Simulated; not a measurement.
```
Ca Sn O
1.0
     4.84374    0.00000    0.00000
     0.00000    4.84374    0.00000
     0.00000    0.00000    4.84374
Ca Sn O
3 1 1
Direct
  0.00000 0.50000 0.50000
  0.50000 0.00000 0.50000
  0.50000 0.50000 0.00000
  0.00000 0.00000 0.00000
  0.50000 0.50000 0.50000
```

Space group Pm-3m; computed pressure about −5 GPa in this cell.

All numbers below come from DFT LDA, scalar-relativistic, plane waves, PAW.

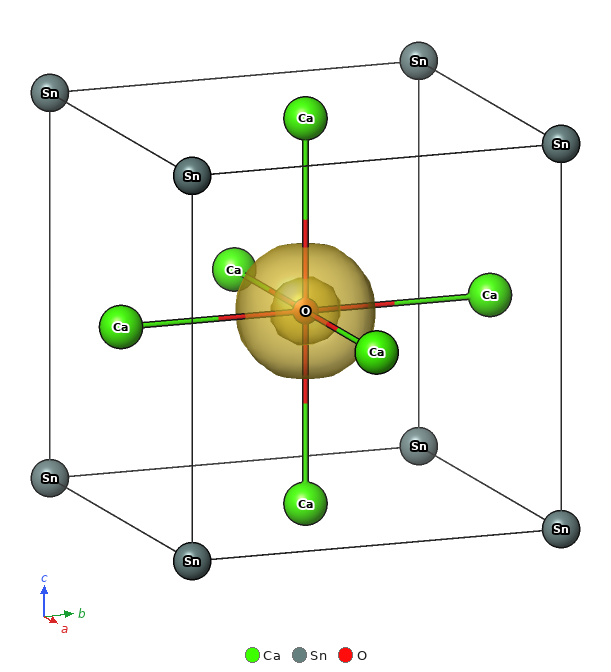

Ca$_{3}$SnO. Isosurface of the ELF at 0.75 (yellow), seen slightly off an axis. Core shells and regions of very low density are left out. Sticks mark near contacts.

Core electrons are frozen (PAW), and the valence fields are smoothed inside the atomic spheres.

> Identify the bonds, lone pairs and shells in this picture.

The surface consists of one region wrapped around O (its valence shell), counted in one cell of 5 atoms. Regions shared between cells count once. Along the contacts the grid gives the following. Ca–O (2.42 Å): the ELF peaks at about 0.80 in the valence shell of O, 0.7 Å from its nucleus, and is about 0.10 at the midpoint; no localised pair shows between them. Ca–Sn (3.43 Å): the ELF peaks at about 0.60 in the valence shell of Sn, 1.5 Å from its nucleus, and drops to about 0.10 between the two atoms.

> How much charge does the calculation move between the atoms?

Electrons move from Ca towards Sn and O. Bader charges: Ca +1.25, Sn −2.25 and O −1.51 e.

A run of the LDA single point behind this (5 atoms in its input) took 66 s of wall time on one thread of Intel Xeon Platinum 8488C (Sapphire Rapids). Command: `dft run input.yaml --threads 1 --pin off --max-ram 2560MiB --backend cpu --events-out ev --progress --plain --runs-dir out`. The host was shared with other jobs. The program was a development build.
